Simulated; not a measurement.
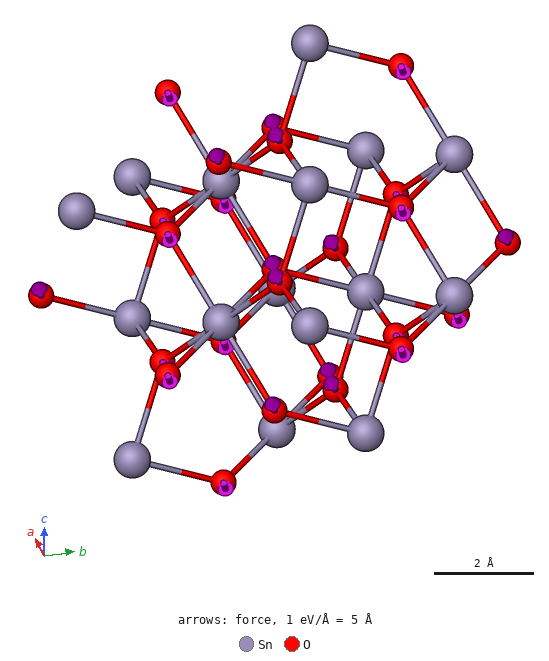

Starting geometry of crystalline SnO2 (built on the database structure type) with the computed forces as purple arrows. A ball-and-stick model of the atoms within 5.0 Å of the atom that moves most (axes of the cell of the calculation), seen from a free direction.

Level of theory: DFT, PBEsol, plane waves, PAW. Set-up: plane-wave cutoff 420 eV; k-point mesh 4 × 4 × 6; occupations fermi dirac; smearing width 0.03 eV; no spin polarisation; cell and atoms relaxed; force threshold 0.01 eV/Å; at most 120 steps.

Q: Is this structure relaxed? If not, where do the atoms go?

A: It isn't relaxed: the largest force vector, on O atoms, is 0.12 eV/Å. The final displacements follow the starting forces only in part (cosine between the two patterns 0.76). The largest moves relative to the cell, 0.098 Å, are those of O atoms. Sn stays in place. The volume changes by −3.3 %, with a 4.788 → 4.768 Å (−0.4 %), b 4.867 → 4.770 Å (−2.0 %), c 3.241 → 3.212 Å (−0.9 %). Among the contacts that change: O–Sn 2.096 → 2.066 Å. The space group (tolerance 0.01 Å) goes from Pnnm (No. 58) to P4_2/mnm (No. 136). The energy falls by 63.9 meV per cell of the calculation in 6 accepted moves (8 points after the start). Largest force component: 0.12 eV/Å at the start, 0.00095 eV/Å at the end. Pressure: −6.33 GPa at the start and 0.00 GPa at the end. The SCF was repeated twice at an unchanged geometry on a basis and grid sized afresh for the cell, which shifted the energy by 11.1 meV per cell of the calculation at most.

Run time: the PBEsol relaxation behind this (6 atoms in its input) took 58 s of wall time on 2 threads of Intel Xeon at 2.5 GHz (Skylake/Cascade Lake), with a peak memory of 0.42 GiB. Command: `dft run input.yaml --threads 2 --pin off --max-ram 2211MiB --backend cpu --events-out ev --progress --plain --runs-dir out`. The host was shared, so the time is rough. The program was a development build.
